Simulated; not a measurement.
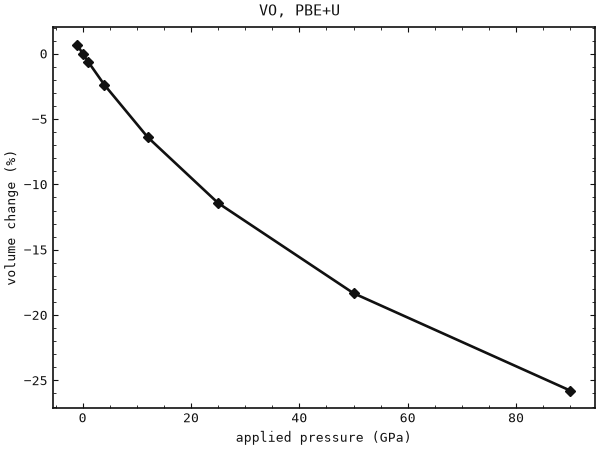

The plot gives the computed volume change against applied pressure for VO, space group Fm-3m (No. 225).

Cell as given: a = 3.149 Å, b = 3.149 Å, c = 3.149 Å, α = 60.00°, β = 60.00°, γ = 60.00°; 2 atoms.

Calculation: volume, enthalpy and cell of a crystal along a series of hydrostatic pressures at zero temperature, keeping its symmetry; changes are against the given cell; the k mesh follows the cell and the gap; plane waves with PAW datasets, Γ-centred k mesh. Level: PBE, collinear spin. Hubbard U_eff: V d 3.25 eV. The state reached is ferromagnetic.

- wave cutoff: 420 eV
- occupations: Gaussian
- k mesh at zero pressure: 10×10×10
- smearing width at zero pressure: 0.02 eV

Question: How does the volume change vary with applied pressure?

Answer: It falls from 0.69 % at applied pressure −1 GPa to −25.78 % at 90 GPa.

Limits of the calculation: a crossing between the sampled k points may be missed; another magnetic order may lie lower; bands overlap; far from the equilibrium volume; narrow smearing for a metal; state may not be the lowest; structure snapped to symmetry.

Run times: 8 timed runs behind this (inputs of 2 atoms) took 8.5 to 29 s of wall time each (median 16 s), on one thread (processor not recorded). Of these: PBE+U cell relaxation, 17 s. The program was a development build.
